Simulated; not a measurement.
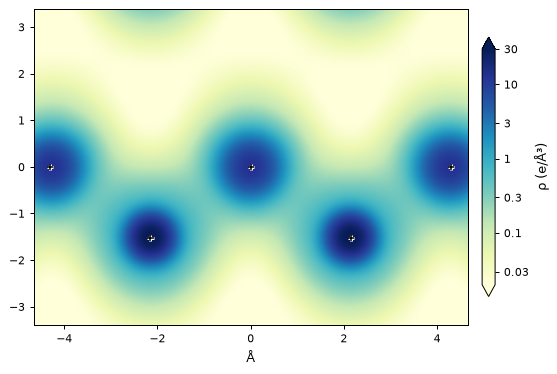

The valence electron density on a plane through atoms (crosses mark nuclei in the plane).

These are results of DFT PBEsol, scalar-relativistic, plane waves, PAW, not measurements.

Candidates:
A. WC, a = 4.35 Å, b = 4.35 Å, c = 4.35 Å, α = 90.00°, β = 90.00°, γ = 90.00°. Space group Fm-3m; a cell that goes back to a database of computed crystals (as listed there, or changed since), not necessarily the ambient phase.
B. Ti$_{3}$Al, a = 6.38 Å, b = 6.38 Å, c = 6.38 Å, α = 90.00°, β = 90.00°, γ = 90.00°. Space group Fm-3m; a cell that goes back to a database of computed crystals (as listed there, or changed since), not necessarily the ambient phase; spin-polarised.
C. InGaSbAs (interface cell), a = 4.30 Å, b = 6.09 Å, c = 43.07 Å, α = 134.96°, β = 60.02°, γ = 90.00°. 

> Which system is this?

Candidate C: InGaSbAs on the (001) plane of the calculation cell, which holds In and As. In–As (2.64 Å): the density is about 0.41 e/Å³ at the midpoint.

Wall times: PBEsol single point (2 atoms), 12 s on one thread; PBEsol cell relaxation (2 runs, 4 to 20 atoms), 2 to 61 min each on 1 to 2 threads. They ran on Arm Neoverse V1 or Intel Xeon Platinum 8259CL (Skylake/Cascade Lake). This isn't a like-for-like benchmark. The hosts were shared, and the program was a development build.
